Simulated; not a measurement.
System: WN₂, space group P-6m2 (No. 187).

Structure:
```
CELL_PARAMETERS angstrom
2.92532 0.00000 0.00000
-1.46266 2.53340 0.00000
0.00000 0.00000 3.91261
ATOMIC_POSITIONS crystal
W 0.66667 0.33333 0.50000
N 0.00000 0.00000 0.81825
N 0.00000 0.00000 0.18175
```

Calculation: harmonic phonon frequencies at the irreducible points of a q mesh with atoms at rest in the given cell, q in fractions of the reciprocal cell vectors, no long-range term at q = 0, imaginary frequencies are negative, the first points where there are many; plane waves with PAW datasets. Level: PBE, no spin polarisation.

- wave cutoff: 420 eV
- k mesh: 12×12×8
- occupations: fixed
- pressure: 0 GPa
- phonon method: linear response
- q mesh: 3×3×2

What does the calculation give for the phonon frequencies at several wave vectors (in fractions of the reciprocal vectors of the given cell)?

No frequency is imaginary, so the structure is stable to these displacements at the wave vectors computed. The highest mode among the wave vectors computed lies at 1043.7 cm⁻¹, at (0 0 0) (at the zone centre itself the field of polar modes is left out).

```tsv
at	frequency (cm⁻¹)
(0 0 0)	0.0
(0 0 0)	0.0
(0 0 0)	0.0
(0 0 0)	545.6
(0 0 0)	545.6
(0 0 0)	624.3
(0 0 0)	624.3
(0 0 0)	727.8
(0 0 0)	1043.7
(0 0 -0.5)	118.9
(0 0 -0.5)	118.9
(0 0 -0.5)	262.4
(0 0 -0.5)	493.6
(0 0 -0.5)	493.6
(0 0 -0.5)	640.8
(0 0 -0.5)	640.8
(0 0 -0.5)	701.2
(0 0 -0.5)	1022.4
(0 0.33 0)	154.3
(0 0.33 0)	179.8
(0 0.33 0)	242.3
(0 0.33 0)	517.0
(0 0.33 0)	564.1
(0 0.33 0)	612.5
(0 0.33 0)	651.8
(0 0.33 0)	693.6
(0 0.33 0)	1006.0
(0 0.33 -0.5)	182.3
(0 0.33 -0.5)	227.4
(0 0.33 -0.5)	228.9
(0 0.33 -0.5)	525.0
(0 0.33 -0.5)	529.4
(0 0.33 -0.5)	638.0
(0 0.33 -0.5)	664.2
(0 0.33 -0.5)	709.7
(0 0.33 -0.5)	953.8
(0.33 0.33 0)	231.9
(0.33 0.33 0)	234.2
(0.33 0.33 0)	252.2
(0.33 0.33 0)	504.1
(0.33 0.33 0)	553.7
(0.33 0.33 0)	583.8
(0.33 0.33 0)	669.3
(0.33 0.33 0)	687.8
(0.33 0.33 0)	989.1
(0.33 0.33 -0.5)	197.6
(0.33 0.33 -0.5)	217.7
(0.33 0.33 -0.5)	251.1
(0.33 0.33 -0.5)	529.0
(0.33 0.33 -0.5)	560.8
(0.33 0.33 -0.5)	654.3
(0.33 0.33 -0.5)	662.8
(0.33 0.33 -0.5)	700.6
(0.33 0.33 -0.5)	920.1
```

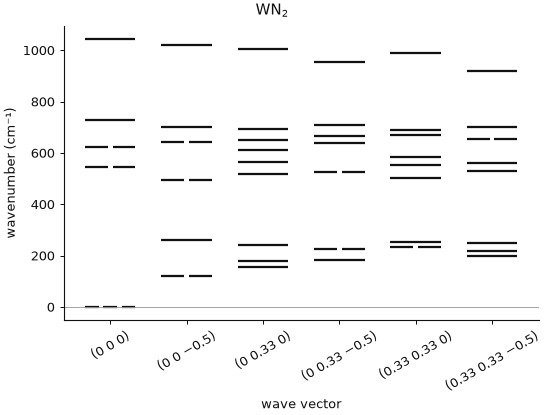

Imaginary frequencies are drawn as negative.

Cost: a run of the PBE phonon calculation behind this took 16 min of wall time on one thread of Intel Xeon at 2.5 GHz (Skylake/Cascade Lake), with a peak memory of 0.99 GiB. Launch command: `dft run input.yaml --threads 1 --pin off --max-ram 2560MiB --backend cpu --events-out ev --progress --plain --runs-dir out`. The host was shared, and the program was a development build.
